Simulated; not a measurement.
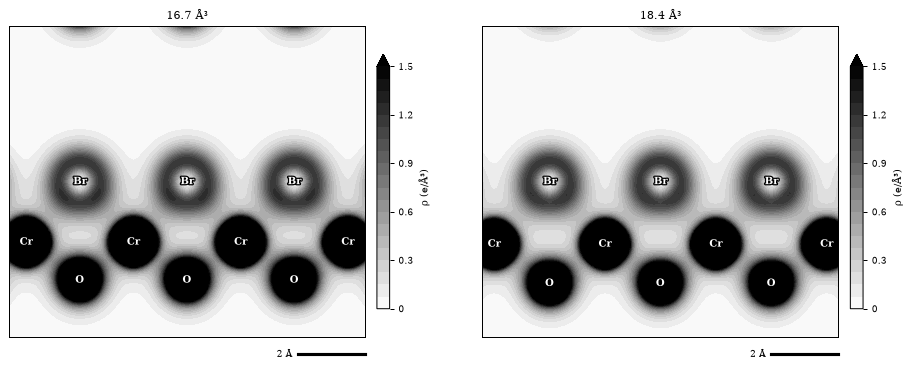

CrBrO. The valence pseudo-density of cells scaled evenly to different volumes (given per atom above each panel), on the (010) plane of each (indices in the axes of the cell below), at one length scale and on one colour scale.

Spin-polarised.

Computed with an electronic-structure code, Kohn-Sham DFT of a periodic cell, PBE, built-in PAW.

Core electrons are frozen (PAW), and the valence fields are smoothed inside the atomic spheres.

The largest cell:

```xyz
6
Lattice="3.2954 0.0000 0.0000 0.0000 3.9388 0.0000 0.0000 0.0000 8.5240" Properties=species:S:1:pos:R:3 pbc="T T T"
Br    1.6477    0.0000    5.7963
Br    0.0000    1.9694    2.7277
Cr    0.0000    0.0000    7.6545
Cr    1.6477    1.9694    0.8694
O     1.6477    0.0000    0.2983
O     0.0000    1.9694    8.2256
```

| volume (Å³/atom) | Cr–O contact in the plane (Å) | ρ at its midpoint (e/Å³) | pressure (GPa) | gap on the mesh (eV) | largest moment (μB) | 
| --- | --- | --- | --- | --- | --- |
| 16.70 | 1.954 | 0.672 | 10.9 | 0.37 | 2.35 | 
| 17.40 | 1.981 | ? | ? | ? | ? | 
| 18.44 | 2.020 | 0.577 | −0.5 | 0.31 | 2.45 | 

Estimate the missing row, and compare with the calculation.

Over the known rows ln ρ falls by 2.31 per Å of Cr–O distance (the line through the two), which gives 0.631 e/Å³ at 1.981 Å; the calculation gives 0.630 e/Å³. For the pressure, a straight line in volume between the neighbouring rows gives 6.3 GPa; the calculation gives 5.6, lower because pressure rises ever faster on compression. For the gap on the mesh, a straight line in volume between the neighbouring rows gives 0.35 eV; the calculation gives 0.34. For the largest moment, a straight line in volume between the neighbouring rows gives 2.39 μB; the calculation gives 2.39.

Time and hardware: 3 timed runs behind this (PBE single point; inputs of 6 atoms) took 22 to 25 s of wall time each, on 2 threads of Arm Neoverse V2. Launch command: `dft run input.yaml --threads 2 --pin off --max-ram 5120MiB --backend cpu --events-out ev --progress --plain --runs-dir out`. The hosts were shared, and the program was a development build.
